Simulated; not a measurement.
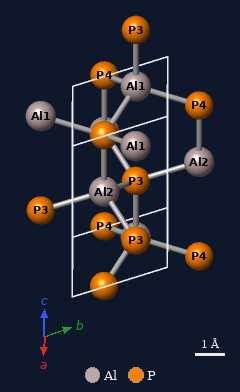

This is the input geometry for a relaxation of solid AlP (set up in P6_3mc). A ball-and-stick model of the cell of the calculation, seen from a free direction.

Case: relaxed at 8 GPa.

Method: DFT PBE, scalar-relativistic, plane waves, PAW.

Input
```yaml
crystal:
  lattice:
    - [3.8436361923, 0.0, 0.0]
    - [-1.9218180962, 3.3286865854, 0.0]
    - [0.0, 0.0, 6.3116119455]
  atoms:
    - { symbol: Al, position: [0.3333333333, 0.6666666667, 0.0001367797] }
    - { symbol: Al, position: [0.6666666667, 0.3333333333, 0.5001367797] }
    - { symbol: P, position: [0.3333333333, 0.6666666667, 0.3748632203] }
    - { symbol: P, position: [0.6666666667, 0.3333333333, 0.8748632203] }
basis:
  ecutwfc: 420
kpoints:
  mp_grid: { grid: [12, 12, 4] }
hamiltonian:
  xc: pbe
scf:
  occupations: { method: fixed }
output:
  forces: true
  stress: true
  eigenvalues: true
relax:
  adjacent_minimum: "off"
  f_tol: 0.001
  max_steps: 60
  cell: { stress_tol: 0.02, p_target: 8.0 }
```

Launched with:
```bash
dft run input.yaml --threads 1 --pin off --max-ram 3072MiB --backend cpu --events-out ev --progress --plain --runs-dir out
```

Question: Predict the outcome.

Answer: No atom moves by more than 0.005 Å relative to the cell. Cell: a = b 3.844 → 3.782 Å (−1.6 %), c 6.312 → 6.215 Å (−1.5 %). Volume −4.7 %. Some distances before and after: Al1–P3 2.365 → 2.327 Å, Al1–P4 2.356 → 2.319 Å. The space group stays P6_3mc (No. 186). After 4 accepted moves (5 points after the start) the energy has risen by 0.127 eV per cell of the calculation. With the target pressure of 8 GPa, the enthalpy E + pV changes by −61.2 meV per cell of the calculation. Largest force component: 0.00014 eV/Å at the start, 0.00044 eV/Å at the end. The pressure goes from 3.00 to 7.99 GPa. The SCF was repeated once at an unchanged geometry on a basis and grid sized afresh for the cell, which shifted the energy by 0.6 meV per cell of the calculation at most.

After the run, drawn alike:

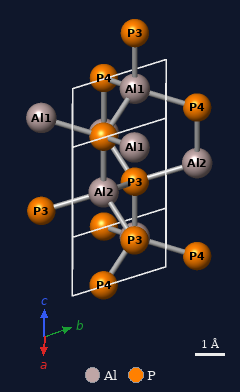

Time and hardware: the PBE cell relaxation behind this (4 atoms in its input) took 40 s of wall time on one thread of Arm Neoverse V1, with a peak memory of 0.37 GiB. The host was shared, and the program was a development build.
